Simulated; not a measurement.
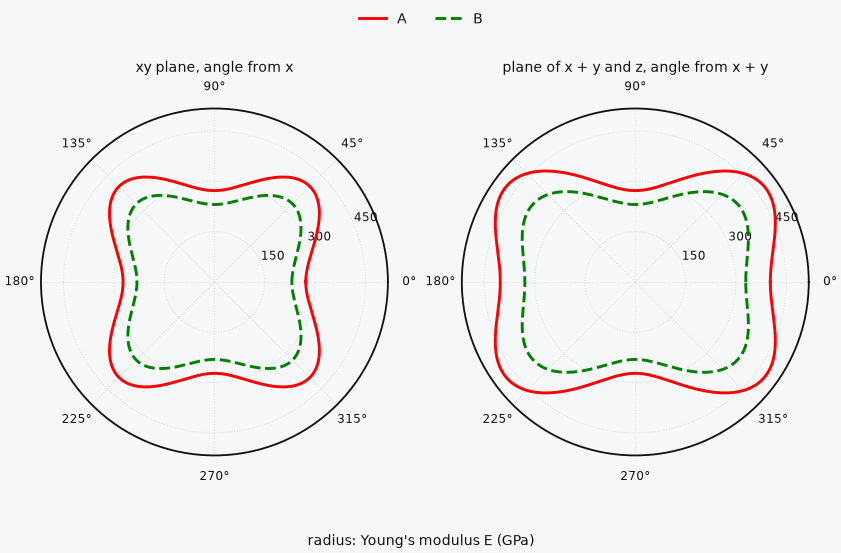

The figure compares two calculations of the directional Young's modulus. The first is for TiPd₃, space group Pm-3m (No. 221).

Cell as given: a = 3.722 Å, b = 3.722 Å, c = 3.722 Å, α = 90.00°, β = 90.00°, γ = 90.00°; 4 atoms.

Method: elastic stress-strain coefficients at zero temperature from small strains of the given cell, Voigt order xx yy zz yz xz xy, Cartesian axes of the cell vectors; plane waves with PAW datasets, Γ-centred k mesh. Level: LDA, no spin polarisation.

wave cutoff 420 eV; k mesh 12×12×12; occupations Fermi–Dirac; smearing width 0.15 eV; ions relaxed; strain amplitude 0.005.

In the second, the cell is expanded by 5.8 % in volume, to 13.64 Å³/atom.

Which of A and B is the second calculation, and what did the change do?

Answer. B. The bulk modulus falls from 342.5 to 264.4 GPa (−23 %), the shear modulus falls from 146.1 to 120.7 GPa (−17 %), the least Young's modulus over all directions falls from 272.3 to 230.8 GPa (−15 %) and the largest falls from 478.7 to 383.7 GPa (−20 %). The shift of the bulk modulus amounts to a pressure derivative K′ = −d ln K/d ln V of 4.60.

For both, limits of the calculation: metal sensitive to the k mesh.

Cost: of two timed runs behind this (LDA elastic-constant; inputs of 4 atoms), the shorter needed 2.3 min of wall time and the longer 2.4 min, on one thread of Arm Neoverse V2. Launch command: `dft run input.yaml --threads 1 --pin off --max-ram 3072MiB --backend cpu --events-out ev --progress --plain --runs-dir out`. The hosts were shared, so the times are rough. The program was a development build.
